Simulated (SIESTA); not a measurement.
# Energy of ZrC along an even scaling of the cell

System: ZrC (Fm-3m, 2 atoms in the cell).
Method: Kohn-Sham DFT of a periodic cell, LDA, PseudoDojo 0.4 standard, converted to PSML, no spin polarisation (SIESTA 5.4.2).

The 7 runs differ only in the geometry, by an even scaling of the cell at fixed fractional positions. The structure derives from an entry of the Crystallography Open Database.

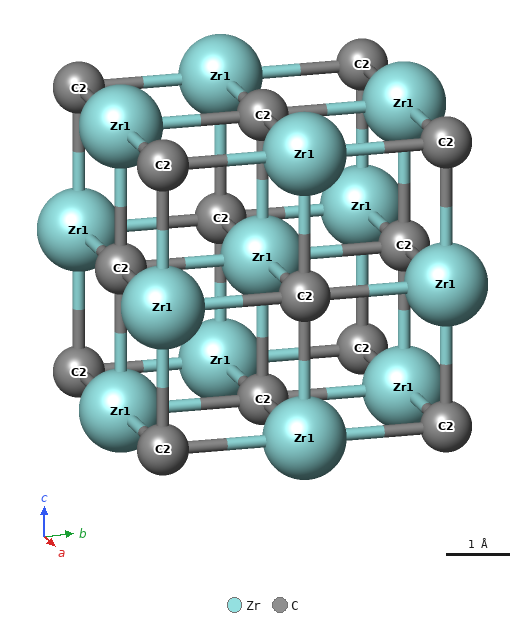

Figure 1. The structure of run 4 (ball-and-stick view of the cell 4 times as large as that of the calculation, set on its symmetry axes, seen slightly off an axis; atoms are numbered from 1 in the order of the input).

### Input of run 4
```
SystemName                      ZrC
SystemLabel                     ZrC
NumberOfSpecies                 2
NumberOfAtoms                   2
%block ChemicalSpeciesLabel
  1  40 Zr
  2   6 C
%endblock ChemicalSpeciesLabel

LatticeConstant                 1.0 Ang
%block LatticeVectors
     0.0000000000     2.3650000000     2.3650000000
     2.3650000000     0.0000000000     2.3650000000
     2.3650000000     2.3650000000     0.0000000000
%endblock LatticeVectors
AtomicCoordinatesFormat         Fractional
%block AtomicCoordinatesAndAtomicSpecies
     0.5000000000     0.5000000000     0.5000000000  1  Zr
     0.0000000000     0.0000000000     0.0000000000  2  C
%endblock AtomicCoordinatesAndAtomicSpecies

%block kgrid.MonkhorstPack
   10   0   0  0.0
    0  10   0  0.0
    0   0  10  0.0
%endblock kgrid.MonkhorstPack
XC.Functional                   LDA
XC.Authors                      PW92
PAO.BasisSize                   DZP
PAO.EnergyShift                 0.003 Ry
Mesh.Cutoff                     800 Ry
OccupationFunction              FD
ElectronicTemperature           0.05 eV
MaxSCFIterations                120
SCF.MustConverge                false
SCF.Mixer.Method                Pulay
SCF.Mixer.Weight                0.25
SCF.Mixer.History               8
SCF.DM.Tolerance                5.0e-05
SCF.H.Tolerance                 1.0e-03 eV
WriteForces                     true
Charge.Mulliken                 end
BandLinesScale                  ReciprocalLatticeVectors
%block BandLines
    1    0.000000   0.000000   0.000000  \Gamma
   12    0.500000   0.000000   0.500000  X
    6    0.500000   0.250000   0.750000  W
    4    0.375000   0.375000   0.750000  K
   13    0.000000   0.000000   0.000000  \Gamma
   11    0.500000   0.500000   0.500000  L
    8    0.625000   0.250000   0.625000  U
    4    0.500000   0.250000   0.750000  W
    9    0.500000   0.500000   0.500000  L
    8    0.375000   0.375000   0.750000  K
    1    0.625000   0.250000   0.625000  U
    4    0.500000   0.000000   0.500000  X
%endblock BandLines
%block PAO.Basis
  Zr 5
  n=4 0 2
    3.504 0.000
  n=5 0 2
    8.951 0.000
  n=4 1 2
    4.065 0.000
  n=5 1 1
    8.951
  n=4 2 2
    7.326 0.000
%endblock PAO.Basis
```

Command:
```bash
siesta ZrC.fdf > ZrC.out 2>&1
```

Run 3 has the same physical settings and fractional positions; its lattice vectors (Å) are:
```
   0.000000    2.349127    2.349127
   2.349127    0.000000    2.349127
   2.349127    2.349127    0.000000
```

### Results, with one run withheld

| run | volume per atom (Å³) | free energy per atom, from the lowest run given (meV) | pressure (GPa) |
| --- | --- | --- | --- |
| 1 | 12.434 | 2.32 | 4.13 |
| 2 | 12.699 | 0.00 | −1.21 |
| 3 | 12.963 | ? | ? |
| 4 | 13.228 | 19.64 | −10.29 |
| 5 | 13.493 | 39.85 | −14.11 |
| 6 | 13.757 | 66.10 | −17.63 |
| 7 | 14.022 | 97.86 | −20.72 |

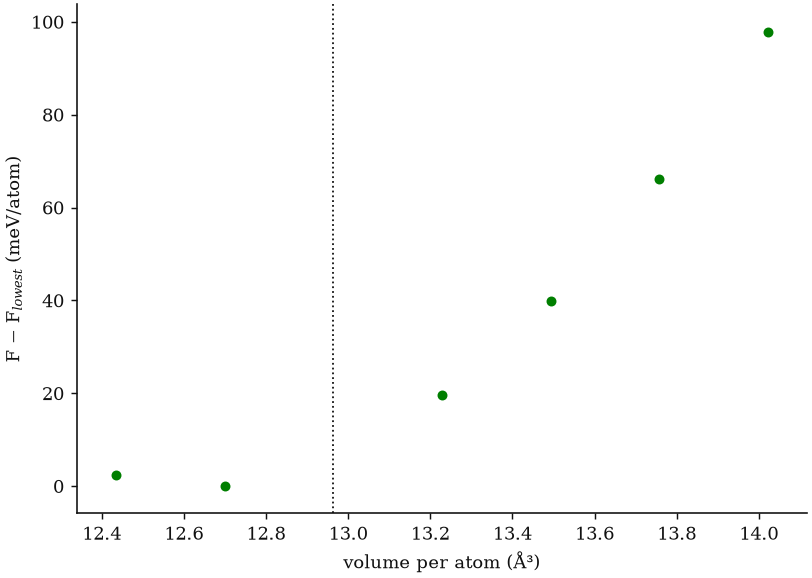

Figure 2. Free energy per atom of the runs given; the dotted line marks run 3.

Fit the runs given and predict run 3.

A cubic polynomial in V^(−2/3) (the Birch–Murnaghan form), fitted to the 6 runs given, misses them by at most 0.04 meV per atom. With x = V^(−2/3) − 0.17857 Å⁻², it reads F = 21.18 − 7411.9 x + 6.4006e+05 x² + 2.774e+05 x³ (meV per atom). At run 3 it gives 6.05 meV per atom, and the run itself gives 6.10. The slope of the fit gives a pressure −dF/dV of −6.00 GPa there, and the run prints −6.04 GPa. The fit has its minimum at 12.635 Å³ per atom, where V d²F/dV² gives 247 GPa: the bulk modulus at this level, since symmetry fixes the shape and the positions.

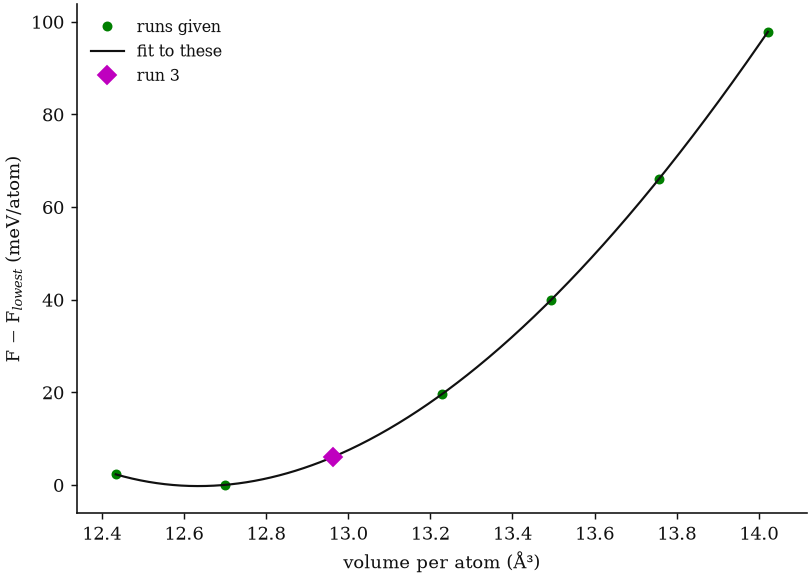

Figure 3. The fit and the withheld run.

### Some lines of the output (run 3)
```
[...]
outcell: Cell volume (Ang**3)        :     25.9268
stepf: Fermi-Dirac step function
siesta: Etot    =     -1539.749425
siesta: FreeEng =     -1539.750395
        iscf     Eharris(eV)        E_KS(eV)     FreeEng(eV)     dDmax    Ef(eV) dHmax(eV)
siesta: E_KS(eV) =            -1544.7728
siesta: E_KS - E_eggbox =     -1544.7728
siesta: Etot    =     -1544.772832
siesta: FreeEng =     -1544.775301
siesta:         Fermi =      -7.771370
siesta: Cell volume =         25.926835 Ang**3
    Orbital volume contribution        =           2.390281 eV
```

Notes: Points of doubt noted for this run: mulliken charges of long orbitals. With a small basis of atomic orbitals these values can differ much from converged plane-wave results.

Wall times with 2 atoms in the input: LDA band structure, 58 s; LDA single point (6 runs), 54 to 70 s each. They ran on one thread of Arm Neoverse V2. Launch command of the longest: `siesta < ZrC.fdf > ZrC.out 2>&1`. This isn't a like-for-like benchmark. The hosts were shared, so the times are rough.
